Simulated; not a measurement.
## Si₂₅C₂₄: single-point calculation (part 2 of 2)

Si₂₅C₂₄ (defect cell, 49 atoms in the cell); DFT PBE, scalar-relativistic, plane waves, PAW, spin-polarised; cutoff 420 eV, 2×2×2 k-mesh, Gaussian smearing of 0.05 eV, collinear spins. The structure derives from an entry of the Crystallography Open Database.

### Output, continued
```
--- Forces (eV/Å), atoms counted from 1 ---
  atom   1  Si    -0.00030578     0.00005184    -0.00321469
  atom   2  Si    -0.00154175    -0.00039477     0.00203422
  atom   3  Si     0.00070547     0.00025681     0.00040861
  atom   4  Si     0.00026940    -0.00031375    -0.00151729
  atom   5  Si    -0.00352477     0.01052523    -0.00110280
  atom   6  Si     0.00077772     0.00079598     0.00075707
  atom   7  Si    -0.00536432    -0.00277940     0.00009859
  atom   8  Si     0.00809417    -0.00870229    -0.00040271
  atom   9  Si     0.00275260     0.00073792    -0.00379975
  atom  10  Si     0.00091265    -0.00392702     0.00684455
  atom  11  Si     0.00105149    -0.00175412     0.01022015
  atom  12  Si     0.01534026     0.00729123     0.00269541
  atom  13  Si    -0.00030939    -0.00391599    -0.00721520
  atom  14  Si     0.00096309     0.00449840    -0.00932993
  atom  15  Si     0.00762612     0.00135522    -0.00808251
  atom  16  Si    -0.00666657     0.00109298    -0.00988819
  atom  17  Si    -0.00147189    -0.00341316     0.00188106
  atom  18  Si     0.00356094    -0.00075409    -0.00535860
  atom  19  Si    -0.00614808    -0.00014279     0.00724102
  atom  20  Si    -0.00005917     0.00052514     0.00087075
  atom  21  Si     0.00123842     0.00128892     0.00257730
  atom  22  Si    -0.00069134    -0.00688604    -0.00883706
  atom  23  Si    -0.00705340     0.00198764    -0.00713062
  atom  24  Si     0.00704893     0.00275443    -0.00659786
  atom  25  C     -0.00146543    -0.00031560    -0.00639153
  atom  26  C     -0.00446073    -0.00597073     0.00011581
  atom  27  C     -0.00964042     0.00166155     0.00089953
  atom  28  C      0.01118485     0.00836753     0.00076161
  atom  29  C     -0.00051965    -0.00440635     0.00466685
  atom  30  C      0.00054784     0.00092933     0.00278283
  atom  31  C      0.00305859     0.00152539     0.00729241
  atom  32  C     -0.00470102     0.00225337     0.00447904
  atom  33  C     -0.00100146     0.00009444     0.00711980
  atom  34  C      0.00048764     0.00040463     0.00891985
  atom  35  C     -0.00051825    -0.00064158     0.00535658
  atom  36  C      0.00001276    -0.00063949     0.00382705
  atom  37  C      0.00564801    -0.00176329    -0.00125047
  atom  38  C     -0.00546911     0.00030026    -0.00561274
  atom  39  C      0.00132693    -0.00133482    -0.00224496
  atom  40  C     -0.00255794     0.00593810    -0.00003725
  atom  41  C     -0.00118841    -0.00191006    -0.00384848
  atom  42  C     -0.00142438    -0.00212734    -0.00315799
  atom  43  C     -0.00192501    -0.00007660    -0.00297229
  atom  44  C     -0.00026514    -0.00006429    -0.00317235
  atom  45  C      0.00212105     0.00025319     0.01004193
  atom  46  C     -0.00363755     0.00798121     0.00304348
  atom  47  C      0.00707276    -0.00653316     0.00288691
  atom  48  C     -0.00608426    -0.00183388     0.00164363
  atom  49  Si    -0.00380666    -0.00226791     0.00171339
  max |Σ_I F_I| component: 1.41e-5 eV/Å
--- Band table (eV; the first three rows and the last of 16) ---
  k-point 0 ↑: bands = ["-6.4090", "-5.2500", "-5.1534", "-3.9531", "-3.6387", "-2.9589", "-2.9545", "-2.7573", "-2.1853", "-2.0628", "-2.0565", "-2.0262", "-1.9064", "-1.8204", "-1.7352", "-1.6574", "-1.6437", "-1.5556", "-1.1425", "-1.1118", "-1.0168", "-0.6926", "-0.6869", "-0.6701", "0.2054", "1.0119", "1.0181", "1.0769", "1.2571", "1.3852", "1.5455", "1.7669", "2.0261", "2.1062", "2.2293", "2.3033", "2.3636", "2.4056", "2.4718", "2.8376", "2.9228", "2.9238", "3.1458", "3.3661", "3.5433", "4.7141", "4.9191", "5.2433", "5.3282", "5.7507", "5.7730", "5.8243", "5.8843", "5.9257", "6.0699", "6.2079", "6.3798", "6.5229", "6.5314", "6.7330", "6.7988", "6.8067", "6.9507", "6.9602", "7.1411", "7.1683", "7.3585", "7.3988", "7.4390", "7.4724", "7.5692", "7.7597", "7.9063", "7.9511", "8.0319", "8.0857", "8.1336", "8.2039", "8.2363", "8.3237", "8.3389", "8.3621", "8.7341", "8.7491", "8.8125", "8.8285", "8.8389", "8.9476", "8.9571", "9.2503", "9.2582", "9.5361", "9.5435", "9.7781", "9.9624", "9.9692", "10.1515", "11.2557", "11.2958", "11.3515", "11.7905", "11.8107", "12.3648", "12.7463", "12.7887", "12.8764", "13.2453", "13.4759", "13.7963", "14.2247", "14.2387", "14.3050", "14.3894", "14.4731", "14.5143", "14.6623", "14.8273", "14.8345", "15.1662", "15.2482", "15.3037", "15.3343", "15.4029", "15.4581", "15.5582", "15.6046", "16.0098", "16.1207", "16.2731", "16.2756", "16.3026", "16.3865", "16.4157", "16.5156", "16.7663", "16.8021", "17.0085", "17.0255", "17.0389", "17.0835", "17.1112", "17.1209", "17.3519", "17.3607", "17.4474", "17.4706", "17.5934", "17.6253"]
  k-point 1 ↑: bands = ["-6.4058", "-5.4178", "-4.7268", "-4.5216", "-3.1305", "-2.9588", "-2.9547", "-2.7395", "-2.4342", "-2.0712", "-2.0627", "-2.0459", "-1.8836", "-1.8335", "-1.7967", "-1.6716", "-1.6011", "-1.5039", "-1.1310", "-1.1281", "-1.0711", "-0.7022", "-0.6932", "-0.6344", "0.2551", "1.0150", "1.0242", "1.2160", "1.4629", "1.6059", "1.6879", "1.7236", "1.8574", "2.0312", "2.0324", "2.0538", "2.1866", "2.3334", "2.4249", "2.8051", "2.8752", "2.9263", "3.1384", "3.1699", "4.6649", "4.7812", "5.0698", "5.1403", "5.3608", "5.3912", "5.4738", "5.7615", "5.7894", "5.8559", "6.0103", "6.2862", "6.5146", "6.5278", "6.5505", "6.6928", "6.7667", "6.8339", "6.9066", "6.9380", "6.9678", "7.0032", "7.2835", "7.4685", "7.5480", "7.5834", "7.6482", "7.8484", "7.9183", "8.0452", "8.0594", "8.0861", "8.0973", "8.1700", "8.2896", "8.3389", "8.3392", "8.6964", "8.7509", "8.7839", "8.7986", "8.8062", "8.8224", "9.0309", "9.0380", "9.1696", "9.1774", "9.2521", "9.5732", "9.5801", "9.9538", "9.9605", "10.1978", "11.2800", "11.3149", "11.3479", "11.7991", "11.8244", "12.4070", "12.7263", "12.7639", "12.9277", "13.3535", "13.6112", "13.6803", "13.9936", "14.2437", "14.3223", "14.3427", "14.4434", "14.5169", "14.7315", "14.7937", "14.8451", "15.1620", "15.2501", "15.2804", "15.3563", "15.4341", "15.5745", "15.5754", "15.7209", "15.8257", "16.0487", "16.0712", "16.2813", "16.3748", "16.4635", "16.5364", "16.5413", "16.7453", "16.7874", "16.7880", "16.9417", "16.9484", "17.0260", "17.2358", "17.2475", "17.3350", "17.3941", "17.4511", "17.5305", "17.5667", "17.5791"]
  k-point 2 ↑: bands = ["-5.7596", "-4.9077", "-4.2394", "-4.1058", "-4.0987", "-4.0880", "-3.2628", "-3.2224", "-2.8373", "-2.7948", "-2.6268", "-2.5870", "-2.4276", "-2.4057", "-1.8858", "-1.8795", "-1.7282", "-1.7184", "-1.2783", "-1.2352", "-0.9146", "-0.8622", "-0.4010", "-0.3927", "1.2287", "1.7135", "2.0687", "2.1284", "2.4258", "2.5357", "2.5743", "2.7563", "2.7926", "2.8017", "3.1611", "3.3954", "3.4152", "3.6447", "3.6561", "3.6821", "3.7362", "3.8643", "3.9188", "4.2051", "4.5717", "4.7255", "4.7539", "4.8415", "4.9520", "4.9577", "5.1193", "5.1622", "5.1786", "5.2035", "5.2407", "5.3134", "5.6293", "5.6952", "5.7732", "5.8894", "5.9084", "6.0337", "6.0362", "6.0514", "6.1200", "6.2029", "6.3550", "6.4314", "6.7355", "6.7889", "6.8237", "7.0695", "7.3333", "7.3504", "7.4319", "7.5341", "7.6916", "7.7196", "7.7341", "7.7397", "7.7526", "7.7919", "8.0347", "8.1181", "8.1240", "8.2190", "8.2852", "8.2900", "8.4243", "8.5016", "8.7360", "8.7433", "9.1650", "9.1752", "9.3884", "9.3965", "10.9879", "12.5192", "12.9071", "12.9832", "13.0822", "13.3841", "13.5966", "13.6191", "13.9523", "14.0325", "14.0466", "14.1444", "14.3333", "14.3451", "14.4703", "14.4913", "14.9744", "15.1566", "15.2037", "15.4075", "15.5988", "15.7041", "15.7671", "15.8798", "16.1182", "16.1809", "16.2274", "16.2689", "16.5151", "16.5166", "16.6491", "16.6530", "16.7330", "16.9228", "17.0861", "17.0941", "17.1930", "17.2964", "17.3328", "17.4316", "17.4757", "17.5787", "17.6606", "17.8019", "17.9707", "17.9778", "18.0068", "18.2328", "18.2558", "18.3782", "18.4372", "18.4789"]
  k-point 7 ↓: bands = ["-5.7503", "-4.8888", "-4.3169", "-4.2558", "-3.9094", "-3.8248", "-3.3806", "-3.2180", "-3.1304", "-2.9389", "-2.3844", "-2.3780", "-2.3086", "-2.2682", "-2.0611", "-2.0157", "-1.5717", "-1.5103", "-1.3628", "-1.3526", "-0.9927", "-0.9372", "-0.3815", "-0.3570", "1.2633", "1.8181", "2.1346", "2.2377", "2.4452", "2.5332", "2.6074", "2.7704", "2.8276", "2.9058", "3.1081", "3.2080", "3.3159", "3.3431", "3.4817", "3.7484", "3.8525", "4.0938", "4.1023", "4.2369", "4.5500", "4.6759", "4.7170", "4.7472", "4.9844", "5.0232", "5.0950", "5.1690", "5.2688", "5.3227", "5.4839", "5.5221", "5.5832", "5.6028", "5.7236", "5.7671", "5.9102", "5.9308", "6.0513", "6.1679", "6.3671", "6.4324", "6.4596", "6.5312", "6.7482", "6.7803", "6.8082", "7.0417", "7.0977", "7.1692", "7.3807", "7.4322", "7.5143", "7.5213", "7.6289", "7.6450", "7.8574", "7.9378", "8.0998", "8.1746", "8.2816", "8.3238", "8.3557", "8.3906", "8.4247", "8.4707", "8.8026", "8.8441", "9.0869", "9.1072", "9.3669", "9.3729", "11.0076", "12.5256", "12.9176", "12.9971", "13.1369", "13.4824", "13.7512", "13.7721", "14.0253", "14.1064", "14.1373", "14.2037", "14.3148", "14.3325", "14.4525", "14.5100", "14.9141", "15.2059", "15.3008", "15.3626", "15.5509", "15.6292", "15.8283", "15.8831", "16.0335", "16.0916", "16.1505", "16.2360", "16.4687", "16.5309", "16.6901", "16.8633", "16.8817", "17.0042", "17.0401", "17.1212", "17.1461", "17.2476", "17.2905", "17.5113", "17.5442", "17.6637", "17.7834", "17.9925", "18.0536", "18.1231", "18.1639", "18.2135", "18.2728", "18.3658", "18.5250", "18.5445"]
--- Löwdin populations: 49 sites ---
  site symbol       q [e]    m [muB]
     0     Si      2.9379     0.0004
     1     Si      2.9348     0.0009
     2     Si      2.9381     0.0008
     3     Si      2.9381     0.0008
     4     Si      2.9392     0.0298
     5     Si      2.9350     0.0271
     6     Si      2.9392     0.0298
     7     Si      2.9392     0.0298
     8     Si      2.9085     0.0300
     9     Si      2.9571     0.0393
    10     Si      2.9570     0.0392
    11     Si      2.9574     0.0391
    12     Si      2.9306    -0.0000
    13     Si      2.9312     0.0000
    14     Si      2.9316     0.0002
    15     Si      2.9316     0.0002
    16     Si      2.9509     0.0048
    17     Si      2.9860    -0.0004
    18     Si      2.9513     0.0052
    19     Si      2.9511     0.0052
    20     Si      2.9177     0.0086
    21     Si      2.9161     0.0086
    22     Si      2.9159     0.0088
    23     Si      2.9159     0.0088
    24      C      5.0072    -0.0018
    25      C      4.9325     0.0049
    26      C      4.9327     0.0050
    27      C      4.9329     0.0049
    28      C      5.0075     0.0048
    29      C      5.0053    -0.0011
    30      C      5.0074     0.0048
    31      C      5.0075     0.0048
    32      C      5.0014    -0.0002
    33      C      4.9944     0.0010
    34      C      5.0011     0.0009
    35      C      5.0011     0.0009
    36      C      4.9812     0.0145
    37      C      5.0184    -0.0086
    38      C      4.9810     0.0147
    39      C      4.9811     0.0147
    40      C      5.0060     0.0021
    41      C      4.9943    -0.0000
    42      C      5.0059     0.0022
    43      C      5.0060     0.0022
    44      C      4.9872    -0.0079
    45      C      4.9955     0.0118
    46      C      4.9956     0.0114
    47      C      4.9955     0.0113
    48     Si      3.3119    -0.0007
  spilling = 0.012235 (of n_electrons = 196.000000)
--- Bader charges: 49 sites ---
  site symbol  charge [e]  shift [e]    m [muB]
     0     Si      2.7867     0.0157     0.0002
     1     Si      2.7857     0.0160     0.0006
     2     Si      2.7863     0.0157     0.0005
     3     Si      2.7863     0.0157     0.0005
     4     Si      2.7836     0.0159     0.0148
     5     Si      2.7826     0.0158     0.0140
     6     Si      2.7835     0.0159     0.0149
     7     Si      2.7834     0.0159     0.0149
     8     Si      2.8118     0.0171     0.0140
     9     Si      2.7001     0.0182     0.0201
    10     Si      2.7003     0.0182     0.0201
    11     Si      2.6998     0.0182     0.0200
    12     Si      2.7907     0.0152     0.0001
    13     Si      2.7911     0.0152     0.0001
    14     Si      2.7903     0.0152     0.0002
    15     Si      2.7902     0.0152     0.0002
    16     Si      2.6711     0.0157     0.0027
    17     Si      2.6980     0.0152     0.0000
    18     Si      2.6702     0.0157     0.0028
    19     Si      2.6707     0.0157     0.0028
    20     Si      2.7968     0.0148     0.0046
    21     Si      2.8030     0.0164     0.0044
    22     Si      2.8022     0.0160     0.0045
    23     Si      2.8023     0.0160     0.0045
    24      C     -2.8753     0.0159     0.0096
    25      C     -2.9087     0.0198     0.0102
    26      C     -2.9082     0.0198     0.0101
    27      C     -2.9081     0.0198     0.0101
    28      C     -2.8011     0.0161     0.0078
    29      C     -2.8039     0.0166     0.0083
    30      C     -2.8000     0.0157     0.0079
    31      C     -2.8001     0.0157     0.0079
    32      C     -2.8149     0.0156     0.0001
    33      C     -2.8104     0.0152     0.0020
    34      C     -2.8141     0.0156     0.0017
    35      C     -2.8142     0.0156     0.0017
    36      C     -2.7726     0.0156     0.0319
    37      C     -2.8428     0.0171     0.0421
    38      C     -2.7723     0.0156     0.0322
    39      C     -2.7725     0.0156     0.0321
    40      C     -2.8489     0.0155     0.0021
    41      C     -2.8558     0.0167     0.0000
    42      C     -2.8487     0.0155     0.0021
    43      C     -2.8488     0.0155     0.0021
    44      C     -2.8186     0.0160     0.0303
    45      C     -2.8123     0.0164     0.0246
    46      C     -2.8126     0.0164     0.0247
    47      C     -2.8125     0.0164     0.0247
    48     Si      1.6108     0.0092    -0.0005
  estimated error of the sums over rays = 5.8e-4 e
```

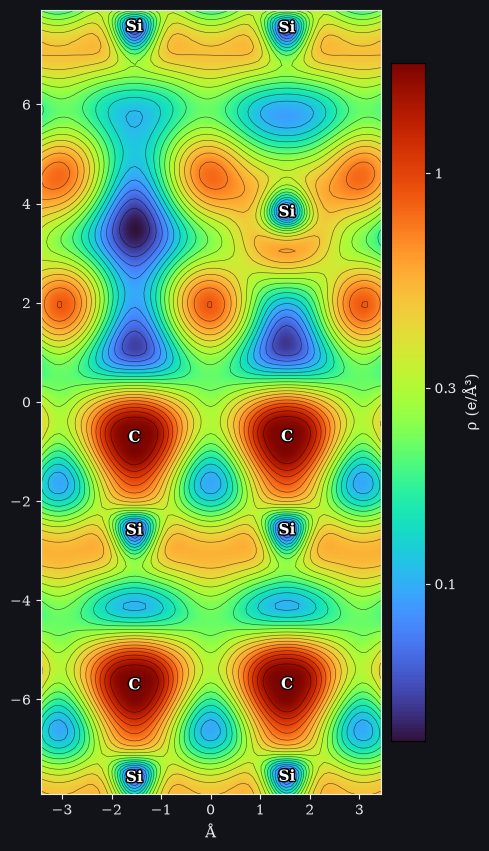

*Valence charge density (pseudo) on the (010) plane of the calculation cell.*

Si–C (1.86 Å): ρ is about 0.92 e/Å³ halfway. Away from the nuclei the density in this plane falls to 0.04 e/Å³ at its lowest. In a PAW calculation such maps are meaningful between the atoms, not at the nuclei.

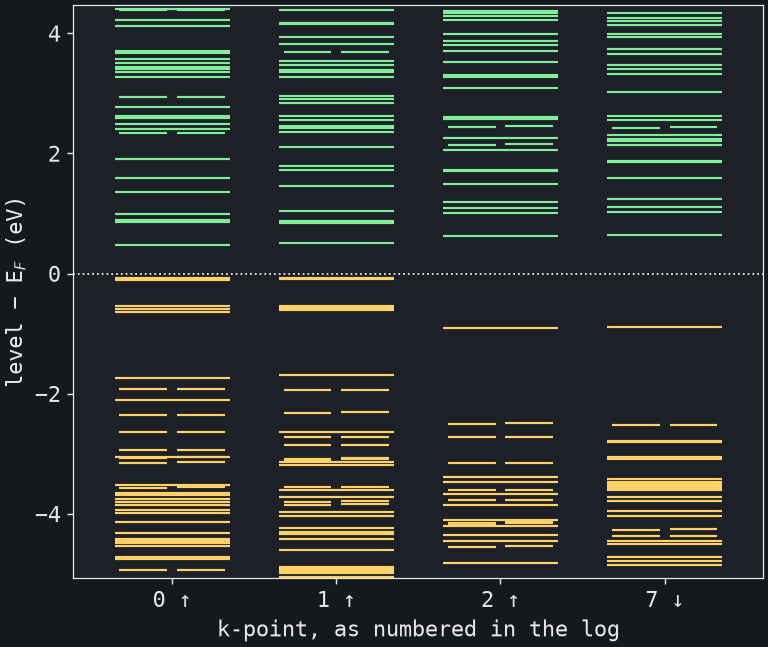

*Kohn–Sham levels near the Fermi level (dotted) at the few k-points that the log prints; levels within 0.02 eV of each other stand side by side.*

The system is metallic on the full mesh.

### Results in brief

- outcome: converged
- electrons treated: 196
- free energy: −21917.4535 eV
- Fermi energy: 11.890 eV
- gap on the k-point mesh: none (metallic)
- net moment of the cell: 0.49 μB
- integrated absolute moment: 0.54 μB
- largest force (length of the vector): 0.017 eV/Å
- hardware: 4 threads of Arm Neoverse V1, 24 GiB of memory available, shared host
- wall time: 3.9 min (CPU time 15 min)
- peak memory: 2.4 GiB

### Remarks

The k-point mesh may be coarse for a cell of this size, so the results may not be converged.
